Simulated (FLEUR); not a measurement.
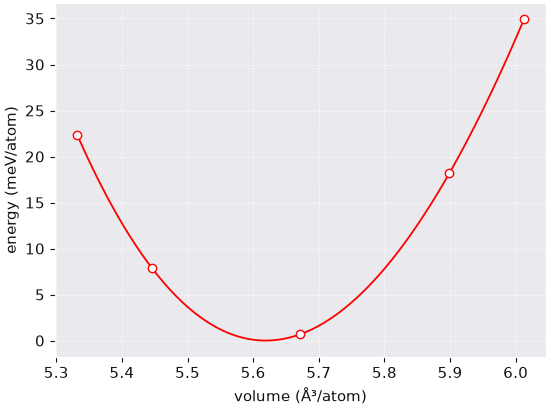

Plotted: energy against volume.

Calculation (FLEUR MaX-R8.1 (later development tree)): all-electron LAPW DFT, no spin polarisation; energies at scaled volumes of the given cell, shape and fractions fixed, counted from the fit's minimum, third-order Birch-Murnaghan fit. Level: PBEsol.

Q: For which of these solids was it computed?
A. NaCl, Pm-3m (No. 221)
B. C, P6_3/mmc (No. 194)
C. Sn, Fd-3m (No. 227)
D. PtSe₂, P-3m1 (No. 164)

A: B, C: energy from 0.70 meV/atom to 34.91 meV/atom, V0 5.619 Å³/atom, B0 450 GPa. The others give: Sn, energy from 0.04 meV/atom to 46.04 meV/atom, V0 34.98 Å³/atom, B0 41.1 GPa; PtSe₂, energy from 2.06 meV/atom to 52.87 meV/atom, V0 20.59 Å³/atom, B0 132 GPa; NaCl, energy from 0.08 meV/atom to 18.60 meV/atom, V0 20.48 Å³/atom, B0 28.6 GPa.

For C, limits of the calculation: the atomic fractions, and in a volume scan the shape, are frozen while scaling, which makes layered, chain and framework solids too stiff.

For PtSe₂, limits of the calculation: spin-orbit coupling left out, heavy elements; the atomic fractions, and in a volume scan the shape, are frozen while scaling, which makes layered, chain and framework solids too stiff.
